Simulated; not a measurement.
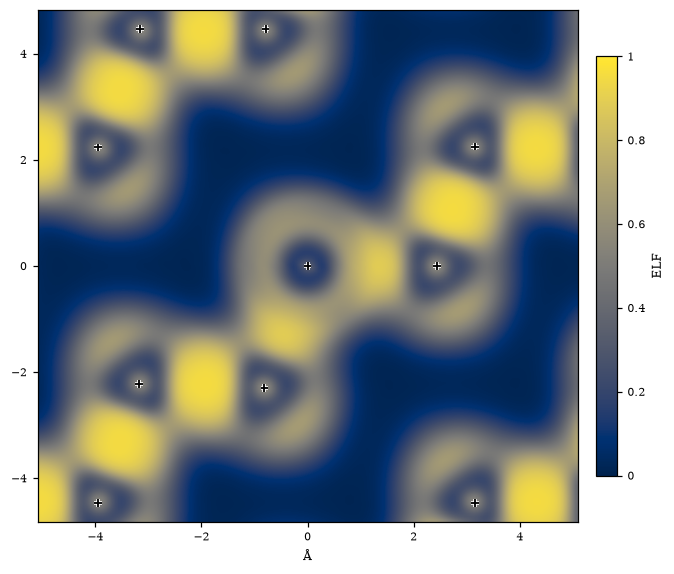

The electron localisation function on a plane through atoms (crosses mark nuclei in the plane).

All numbers below come from an electronic-structure code, DFT PBE, scalar-relativistic, plane waves, PAW.

Candidates:
A. Si$_{31}$As (cell with a defect), a = 9.47 Å, b = 9.47 Å, c = 9.47 Å, α = 109.47°, β = 109.47°, γ = 109.47°. Spin-polarised.
B. InSi$_{31}$ (cell charge −1, with a compensating background) (cell with a defect), a = 9.47 Å, b = 9.47 Å, c = 9.47 Å, α = 109.47°, β = 109.47°, γ = 109.47°. 
C. Si$_{31}$Se (cell charge +2, with a compensating background) (cell with a defect), a = 9.47 Å, b = 9.47 Å, c = 9.47 Å, α = 109.47°, β = 109.47°, γ = 109.47°. 

Which candidate gave the map?

Answer. Candidate A: Si$_{31}$As on the (11̄0) plane of the calculation cell, which holds As and Si. Si–Si (2.36 Å): the ELF peaks at about 0.95 between the atoms. Si–As (2.44 Å): the ELF peaks at about 0.90 between the atoms.

Timing: 3 timed runs behind this (PBE relaxation; inputs of 32 atoms) needed 64 s to 2.8 min of wall time each, on 4 threads of Intel Xeon at 2.1 GHz (Emerald Rapids). The hosts were shared, and the program was a development build.
